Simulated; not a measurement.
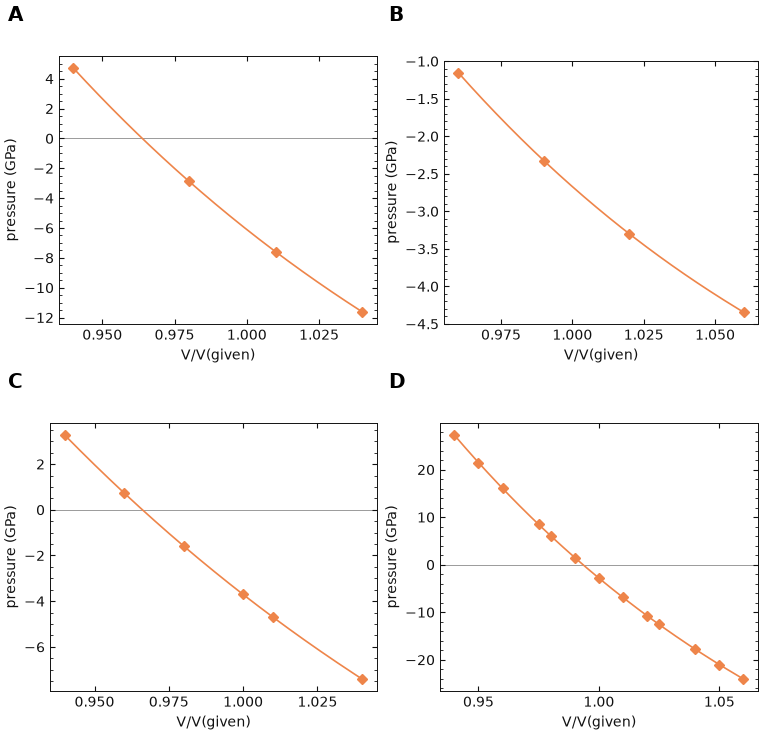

Each panel shows the pressure against V/V(given) for one of these solids: CdTe, P3_121 (No. 152), 32.4 Å³/atom; Hf, P6_3/mmc (No. 194), 22.4 Å³/atom; Os, P6_3/mmc (No. 194), 14.0 Å³/atom; ZrRh, Pm-3m (No. 221), 17.9 Å³/atom.

Method: periodic Kohn-Sham DFT of a crystal at fixed atoms, scaled to the stated factor times the given cell; pressure positive in compression, energy less spherical unpolarised free atoms. Level: PBEsol.

Which panel belongs to which solid?

A is ZrRh (pressure from −11.6 GPa to 4.7 GPa); B is CdTe (pressure from −4.344 GPa to −1.151 GPa); C is Hf (pressure from −7.4 GPa to 3.3 GPa); D is Os (pressure from −24.0 GPa to 27.2 GPa).

For CdTe, limits of the calculation: field gradient without spin-orbit coupling on heavy atoms; no gap: field gradients move with the k mesh; no spin-orbit coupling on heavy atoms; the volumes run don't bracket the minimum of the energy, so any equilibrium value is extrapolated; the atomic fractions, and in a volume scan the shape, are frozen while scaling, which makes layered, chain and framework solids too stiff.

For Hf, limits of the calculation: field gradient without spin-orbit coupling on heavy atoms; no gap: field gradients move with the k mesh; no spin-orbit coupling on heavy atoms; the atomic fractions, and in a volume scan the shape, are frozen while scaling, which makes layered, chain and framework solids too stiff.

For Os, limits of the calculation: PAW files made with PBE; field gradient without spin-orbit coupling on heavy atoms; no gap: field gradients move with the k mesh; no spin-orbit coupling on heavy atoms; the atomic fractions, and in a volume scan the shape, are frozen while scaling, which makes layered, chain and framework solids too stiff.

Run times: 27 timed runs behind this (inputs of 2 to 6 atoms) took 3.4 to 27 s of wall time each (median 7.5 s), on 1 to 2 threads of Intel Xeon Platinum 8488C (Sapphire Rapids). Launch command of the longest: `dft run input.yaml --threads 2 --pin off --max-ram 8192MiB --backend cpu --events-out ev --progress --plain --runs-dir out`. The hosts were shared, so the times are rough. The program was a development build.
